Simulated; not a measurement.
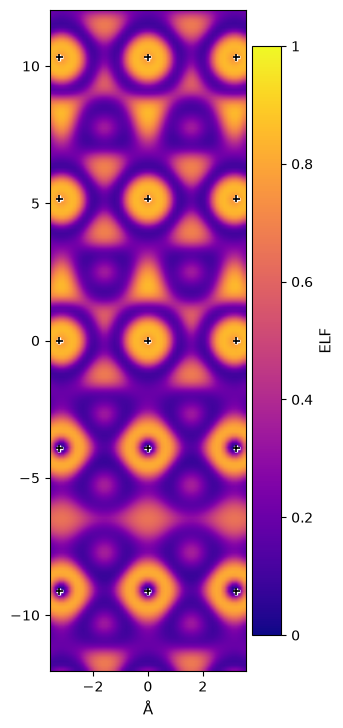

The ELF on a plane through atoms (crosses mark nuclei in the plane).

Method: DFT PBE, scalar-relativistic, plane waves, PAW.

Candidates:
A. Hf$_{3}$N$_{2}$, a = 3.23 Å, b = 3.23 Å, c = 23.38 Å, α = 90.00°, β = 90.00°, γ = 120.00°. Space group R-3m; a cell that goes back to a database of computed crystals (as listed there, or changed since), not necessarily the ambient phase.
B. LiHg (slab), a = 3.34 Å, b = 3.34 Å, c = 26.68 Å, α = 90.00°, β = 90.00°, γ = 90.00°. 

Q: Which system is this?

A: Candidate A: Hf$_{3}$N$_{2}$ on the (100) plane of the conventional cell, which holds Hf and N. Hf–Hf (3.23 Å): the ELF is about 0.20 at the midpoint: no localised pair shows between them.

Wall-clock times: PBE single point (8 atoms), 20 s on 2 threads of Arm Neoverse V1; PBE cell relaxation (5 atoms), 6.5 min on 2 threads of Arm Neoverse V2. This isn't a like-for-like benchmark. The hosts were shared, and the program was a development build.
